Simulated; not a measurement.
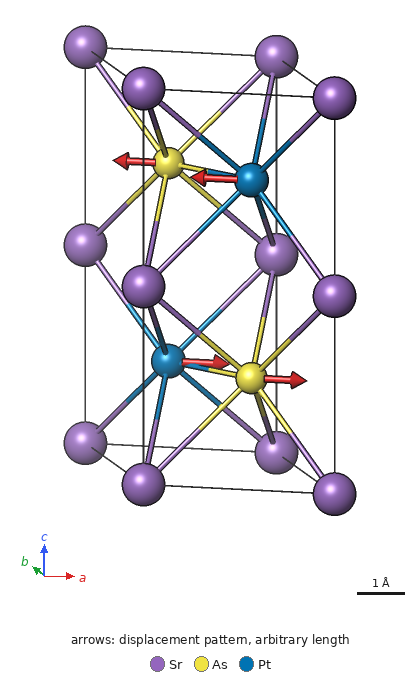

The lowest optical mode of crystalline SrAsPt, space group P6₃/mmc (No. 194), at the zone centre. Displacements are drawn as red arrows; their common scale and sign are arbitrary. A ball-and-stick model of the cell of the calculation, seen slightly off an axis.

Computed with DFT LDA, scalar-relativistic, plane waves, PAW.

Input file:
```yaml
crystal:
  lattice:
    - [4.2148065721, 0.0, 0.0]
    - [-2.107403286, 3.6501295635, 0.0]
    - [0.0, 0.0, 8.7393329488]
  atoms:
    - { symbol: Sr, position: [0.0, 0.0, 0.5] }
    - { symbol: Sr, position: [0.0, 0.0, 0.0] }
    - { symbol: As, position: [0.3333333333, 0.6666666667, 0.75] }
    - { symbol: As, position: [0.6666666667, 0.3333333333, 0.25] }
    - { symbol: Pt, position: [0.3333333333, 0.6666666667, 0.25] }
    - { symbol: Pt, position: [0.6666666667, 0.3333333333, 0.75] }
basis:
  ecutwfc: 420
kpoints:
  mp_grid: { grid: [12, 12, 4] }
hamiltonian:
  xc: lda
scf:
  occupations: { method: fermi_dirac, width: 0.15 }
output:
  eigenvalues: true
phonons:
  method: dfpt
  eigenvectors: true
```

Launched with:
```bash
dft run input.yaml --threads 2 --pin off --max-ram 6144MiB --backend cpu --events-out ev --progress --plain --runs-dir out
```

The frequencies depend somewhat on the k-mesh and the smearing.

Q: Is this crystal at a minimum with respect to the drawn distortion?

A: Yes: this softest mode has a real frequency, and so have all others here. That speaks for this wave vector alone: the rest of the zone isn't judged here. This is the E₂g mode (doubly degenerate; one member of the set is drawn) at 1.62 THz, the lowest optical level, Raman-active by symmetry. The Sr atoms stay at rest; atoms of one kind move against one another, with no net shift of any sublattice; the kinetic energy is shared as Pt 76 %, As 24 %.

Timing: the LDA phonon run behind this took 16 min of wall time on 2 threads of AMD EPYC (Zen 3), with a peak memory of 3.2 GiB. The host was shared, and the program was a development build.
